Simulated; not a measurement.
# AgSnSe₂: what the electrons do

Space group R-3m. The cell comes from a database of computed structures, not from a measurement.

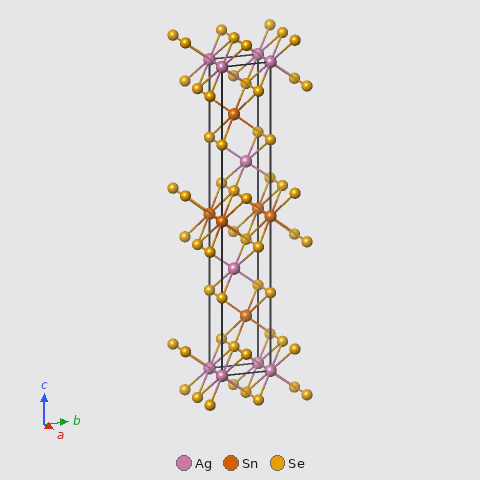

The conventional cell.

```
CELL_PARAMETERS angstrom
4.04632 0.00000 0.00000
-2.02316 3.50421 0.00000
0.00000 0.00000 19.52977
ATOMIC_POSITIONS crystal
Ag 0.00000 0.00000 0.00000
Ag 0.66667 0.33333 0.33333
Ag 0.33333 0.66667 0.66667
Sn 0.33333 0.66667 0.16667
Sn 0.00000 0.00000 0.50000
Sn 0.66667 0.33333 0.83333
Se 0.66667 0.33333 0.08105
Se 0.33333 0.66667 0.41439
Se 0.00000 0.00000 0.74772
Se 0.00000 0.00000 0.25228
Se 0.66667 0.33333 0.58561
Se 0.33333 0.66667 0.91895
```

Level of theory: DFT PBE, scalar-relativistic, plane waves, PAW.

Core electrons are frozen (PAW), so the maps are meaningful between the atoms, not at the nuclei.

Part 1: Bonding charge

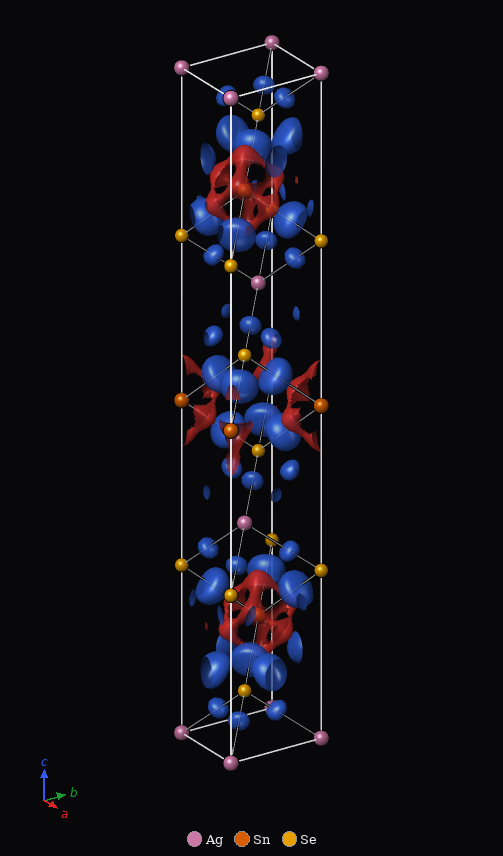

*Bonding charge density, ρ(crystal) − Σ ρ(neutral atoms): blue surfaces at +0.03 and red ones at −0.03 e/Å³, in the conventional cell seen slightly off an axis (the regions close to the nuclei are left out). Cores are masked to 0.9 Å (Ag), 0.9 Å (Sn) and 0.8 Å (Se).*

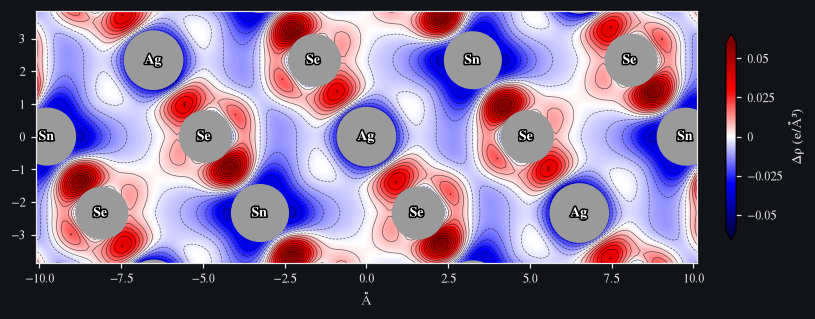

Second picture: a map on the (110) plane of the conventional cell, with grey discs over the atomic cores.

Read the map: where is density gained and where lost?

Ag–Se (2.82 Å): Δρ is +0.03 e/Å³ at the midpoint. Se–Sn (2.87 Å): Δρ is +0.05 e/Å³ at the midpoint. Over the whole cell, outside the masked cores, the largest gain, 0.06 e/Å³, lies 1.2 Å from a selenium nucleus and 1.7 Å from a tin one, and the largest loss, 0.04 e/Å³, lies 1.0 Å from a tin nucleus. In all about 0.15 e an atom is rearranged against the free atoms. Bader charges: Ag +0.32, Sn +0.99 and Se −0.65 e.

Part 2: States by energy

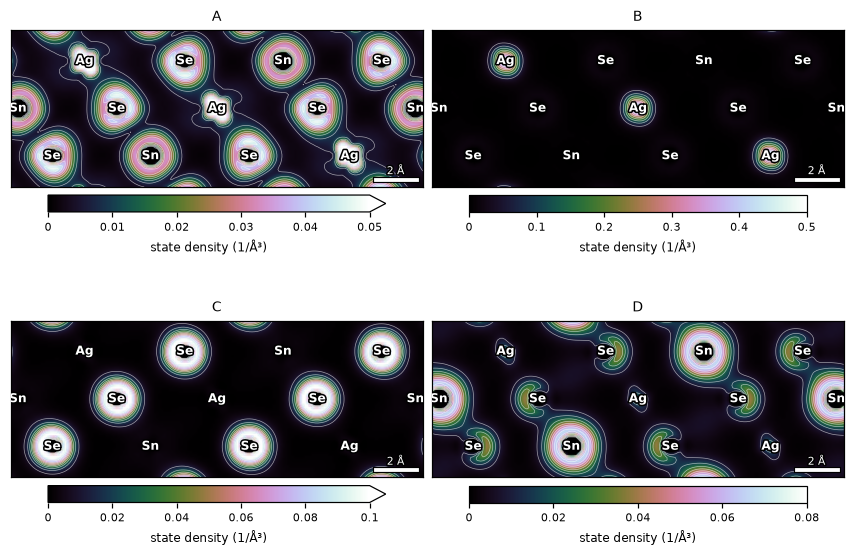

AgSnSe₂: densities of the states in four energy windows, on the (110) plane of the conventional cell.

The windows, about the Fermi level, are −14.1 to −12.6 eV, −7.8 to −6.5 eV, −5.6 to −3.7 eV and −0.25 to +0.25 eV. Which panel shows which?

Panel A: −0.25 to +0.25 eV, the states at the Fermi level, mainly Se 4p (55 %) and Sn 5s (25 %).
Panel B: −5.6 to −3.7 eV, the lower third of the occupied valence band, mainly Ag 4d (60 %) and Se 4p (30 %).
Panel C: −14.1 to −12.6 eV, a separate group of bands (semicore or deep states), mainly Se 4s (85 %) and Sn 5p (10 %).
Panel D: −7.8 to −6.5 eV, a separate group of bands, mainly Sn 5s (55 %) and Se 4p (35 %).
The characters are Löwdin shares on a minimal set of atomic orbitals.

Part 3: Moving an atom

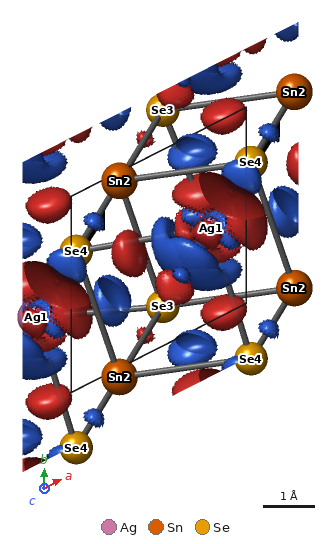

Ag1 was moved by 0.15 Å roughly along [2 1 −2] in the axes of the cell drawn (arrow, not to scale). Change of the density less the rigid motion of the neutral atom's own density: blue surfaces at +0.004 and red ones at −0.004 e/Å³, in the cell of the calculation (origin moved) seen along the c axis.

Describe the electronic response.

About 0.06 e is rearranged in the cell. Outside the cores the largest gain lies at the edge of the masked core of Ag, and the largest loss lies there too, on other sides.

How much does the computed force on the atom change?

The force on it changes by 0.36 eV/Å along the move, against it: a stiffness of about 2.4 eV/Å² for this sublattice shift.

Part 4: Putting it together

Charge passes from Sn (Pauling electronegativity 1.96, the largest loss an atom) to Se (2.55, the largest gain), the direction that the scale predicts; the Bader charges fall short of whole formal charges, as they usually do.

Run times: 35 s (base cell), 12 s (state densities) and 110 s (moved atom), on 1 thread of Arm Neoverse V2, on a shared host.
